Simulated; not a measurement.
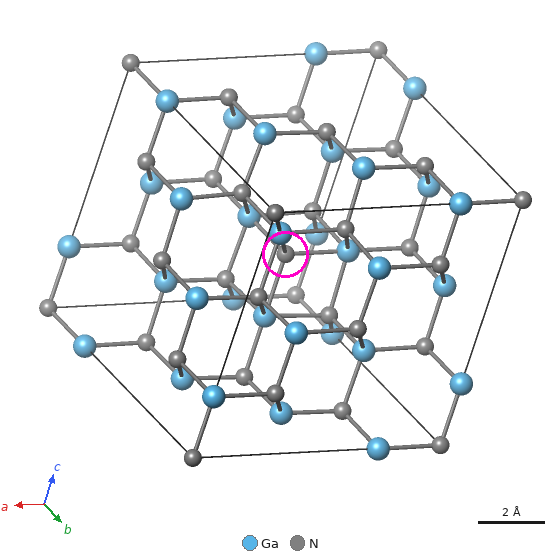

A ball-and-stick rendering, viewed from a general direction. Lines trace the edges of the supercell. The host is GaN, in a cell of 32 sites, and the cell is neutral. A ring marks the defect's site.

Question: How does this supercell depart from the perfect host?

Answer: An interstitial nitrogen atom. It is bonded to four Ga in a tetrahedral arrangement at about 2.0 Å.

Method used: unnamed code, DFT PBE, scalar-relativistic, plane waves, PAW. It ran with an energy cutoff of 420 eV, a 2×2×2 grid in reciprocal space, Gaussian smearing of 0.01 eV, collinear spins.

Question: Does the calculation give a net moment?

Answer: Yes, a net moment of 3.0 μB per cell in this solution.

The atoms were relaxed in the host's cell with DFT PBE, scalar-relativistic, plane waves, PAW.

The PBE relaxation behind this (33 atoms in its input) took 55 s (wall time) on 4 threads (processor not recorded). Command: `dft run input.yaml --threads 4 --pin off --max-ram 6144MiB --backend cpu --events-out ev --progress --plain --runs-dir out`. The program was a development build.
